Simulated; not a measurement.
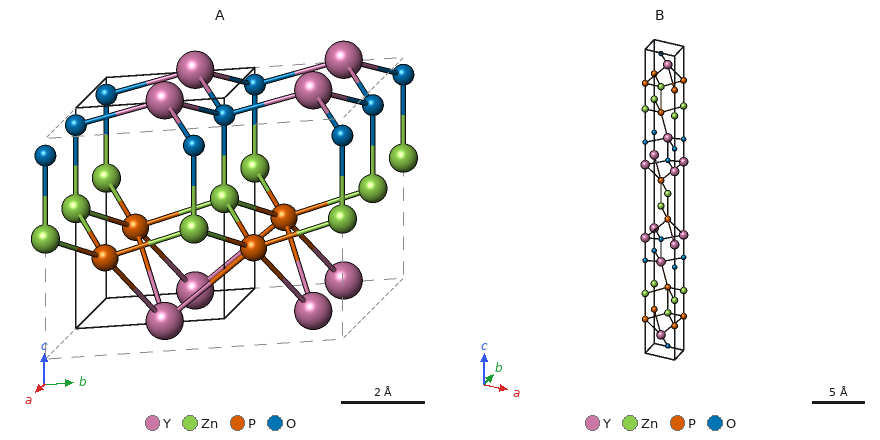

Two structures of YZnPO, each relaxed to rest (conventional cells in solid outline, small ones repeated, not to one scale). Method: DFT PBE, scalar-relativistic, plane waves, PAW, without spin polarisation.

**What structure does each panel show?**

A: 4 atoms a cell on a primitive hexagonal lattice, P3m1. B: 24 atoms a cell on a rhombohedral (trigonal R) lattice, R-3m.

**Which structure is more stable?**

B is lower, by 144 meV/atom at this level of theory (energies at zero smearing). Volumes: A 17.3, B 16.7 Å³/atom.

One or both may be structure types tried for this composition rather than known phases.

Of two timed runs behind this (PBE cell relaxation), the shorter took 19 s of wall time and the longer 2.5 min, on 1 to 4 threads of AMD EPYC 9R45 (Zen 5) or Arm Neoverse V1. Shared hosts; development build.
